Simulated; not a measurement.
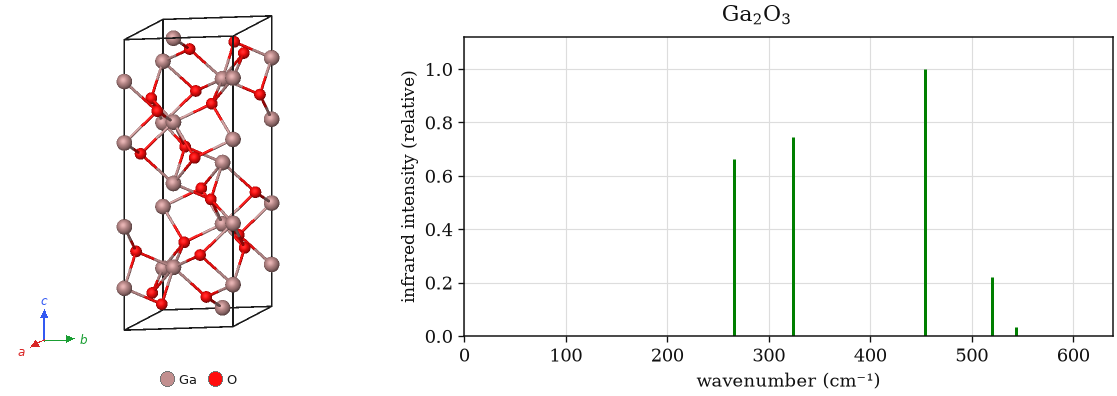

Method: perturbation theory at the zone centre of a relaxed insulator, optical modes (intensities summed over a level), dielectric tensors and Born charges, a negative frequency is imaginary, spin-unpolarised plane waves. Level: PBEsol.

periodic directions 3; potentials PAW; wave cutoff 420 eV; k mesh 6×6×6.

The given structure:
```
Ga O
1.0
     2.50021    1.44350    4.48303
    -2.50021    1.44350    4.48303
     0.00000   -2.88699    4.48303
Ga O
4 6
Direct
  0.85570 0.85570 0.85570
  0.64430 0.64430 0.64430
  0.14430 0.14430 0.14430
  0.35570 0.35570 0.35570
  0.75000 0.44721 0.05279
  0.44721 0.05279 0.75000
  0.05279 0.75000 0.44721
  0.25000 0.55279 0.94721
  0.94721 0.25000 0.55279
  0.55279 0.94721 0.25000
```

Figure. Infrared spectrum of the zone-centre phonons for Ga₂O₃, space group R-3c (No. 167). The spectrum is scaled to its strongest line. These are zero-field (TO) frequencies; inactive modes don't show. The conventional cell is drawn beside the plot.

The strongest infrared line is at 453.8 cm⁻¹, followed by 323.5 (75 % of it), 265.5 (66 % of it) and 519.8 (22 % of it).

Run time: the PBEsol phonon run behind this needed 5.8 min on 4 threads of Intel Xeon at 2.5 GHz (Skylake/Cascade Lake), with a peak memory of 2.6 GiB. Command: `dft run input.yaml --threads 4 --pin off --max-ram 6451MiB --backend cpu --events-out ev --progress --plain --runs-dir out`. The host was shared with other jobs. The program was a development build.
